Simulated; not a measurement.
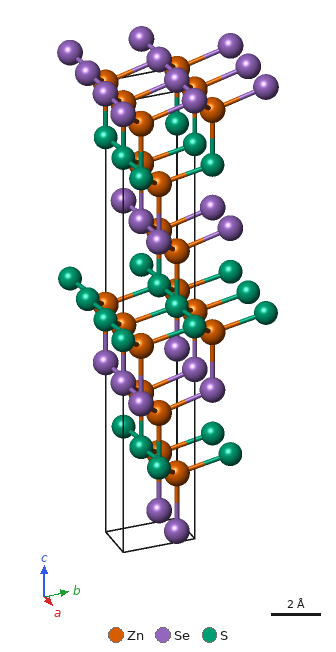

Reference structure: solid Zn₂SeS (built on the database structure type) at its r2SCAN-relaxed geometry. Style: ball-and-stick. Shown: the conventional cell (3 times the calculation's cell), repeated 2 × 1 × 1 with one cell outlined, slightly off an axis. Lengths and directions refer to the drawn axes.

The calculation used DFT, r2SCAN, plane waves, PAW. Settings: plane-wave cutoff 500 eV; k-point mesh 8 × 8 × 8; occupations fixed; no spin polarisation.

The variant: All lengths are scaled by −0.6 % (volume −1.7 %). The atoms were relaxed with r2SCAN under that strain, and this is a single point on that geometry.

Input
```yaml
crystal:
  lattice:
    - [1.9425892666, 1.121554436, 6.3502207319]
    - [-1.9425892666, 1.121554436, 6.3502207319]
    - [0.0, -2.243108872, 6.3502207319]
  atoms:
    - { symbol: Zn, position: [0.0038167687, 0.0038167687, 0.0038167687] }
    - { symbol: Zn, position: [0.4963534026, 0.4963534026, 0.4963534026] }
    - { symbol: Se, position: [0.6243786508, 0.6243786508, 0.6243786508] }
    - { symbol: S, position: [0.1254501781, 0.1254501781, 0.1254501781] }
kpoints:
  mp_grid: { grid: [8, 8, 8] }
  band_path:
    path:
      - [0.0, 0.0, 0.0]
      - [-0.5, -0.5, -0.5]
      - [-0.5, -0.1874622838, -0.8125377162]
      - [-0.1874622838, 0.1874622838, -0.5]
      - [0.0, 0.0, -0.5]
      - [0.0, 0.3437311419, -0.3437311419]
      - [-0.3437311419, 0.0, -0.6562688581]
      - [-0.5, 0.0, -0.5]
    npoints: 1
hamiltonian:
  xc: r2scan
scf:
  occupations: { method: fixed }
  n_extra_bands: 5
output:
  forces: true
  stress: true
  eigenvalues: true
```

Run as
```bash
dft run input.yaml --threads 4 --pin off --max-ram 4608MiB --backend cpu --events-out ev --progress --plain --runs-dir out
```

What does the calculation give for the changed structure?

Energy change: +1.4 meV per atom. Pressure: 0.0 GPa before, 1.3 GPa after. The forces stay under 0.01 eV/Å. Some distances before and after: Se–Zn 2.454 → 2.439 Å, S–Zn 2.369 → 2.355 Å, Se–Zn 2.422 → 2.409 Å, S–Zn 2.330 → 2.317 Å. The space group stays R3m (No. 160).

Two timed runs behind this (r2SCAN single point; inputs of 4 atoms) took 13 s of wall time each, on 4 threads of Arm Neoverse V1. The hosts were shared, so the times are rough. The program was a development build.
